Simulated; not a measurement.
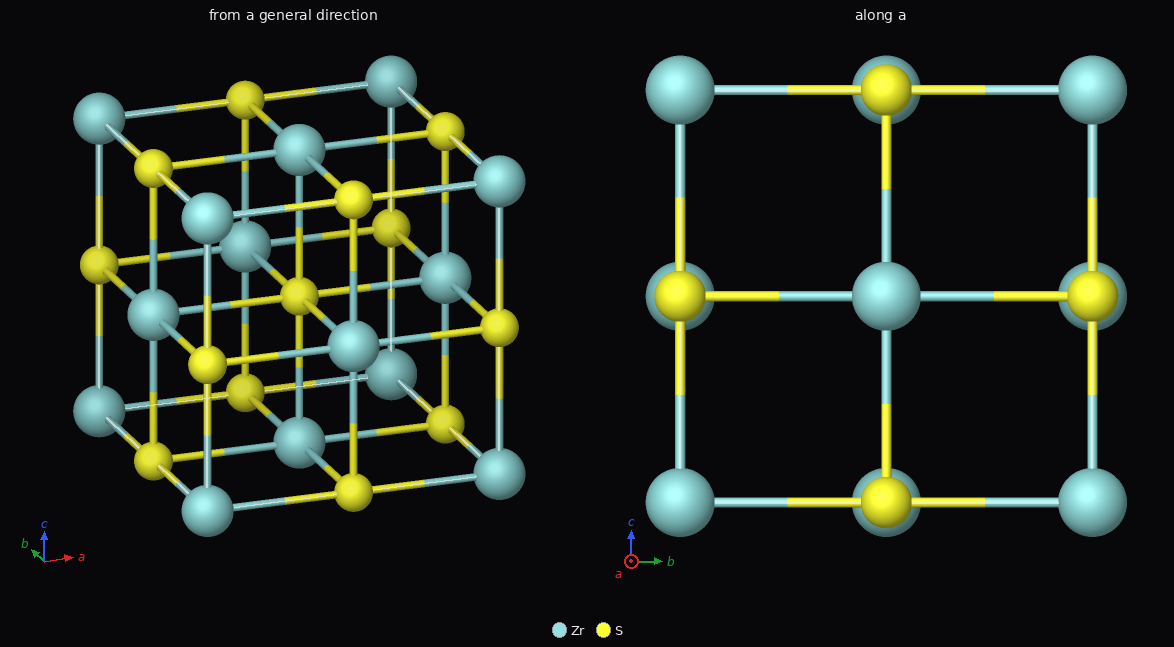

Structure drawing (ball-and-stick), viewed from a general direction and along the a axis. Thin lines show the conventional unit cell, with boundary atoms drawn in all their periodic places.

Cell dimensions are a = 5.250 Å, b = 5.250 Å, c = 5.250 Å, α = 90.00°, β = 90.00°, γ = 90.00°.

Determine the stoichiometry.

Answer. ZrS. The cell holds 4 Zr, 4 S, counting shared atoms by their share.

To which lattice type does it belong?

Answer. Face-centred cubic.

Determine the space group.

Answer. Fm-3m (No. 225), with Zr on 4a and S on 4b.

Which prototype does it follow?

Answer. Rock salt (NaCl type).

What is S bonded to?

Answer. Each S has six Zr in an octahedral arrangement at about 2.6 Å.

What kind of network do the bonds form?

Answer. The bonds build a three-dimensional framework.

The model was built from a structure as deposited in the Crystallography Open Database. Earlier steps of the study may have refined or changed the cell and positions. It went into a calculation with the program.

Run time: a run of the r2SCAN single point behind this (2 atoms in its input) took 46 s of wall time on one thread of AMD EPYC (Zen 3), with a peak memory of 0.51 GiB. The host was shared, and the program was a development build.
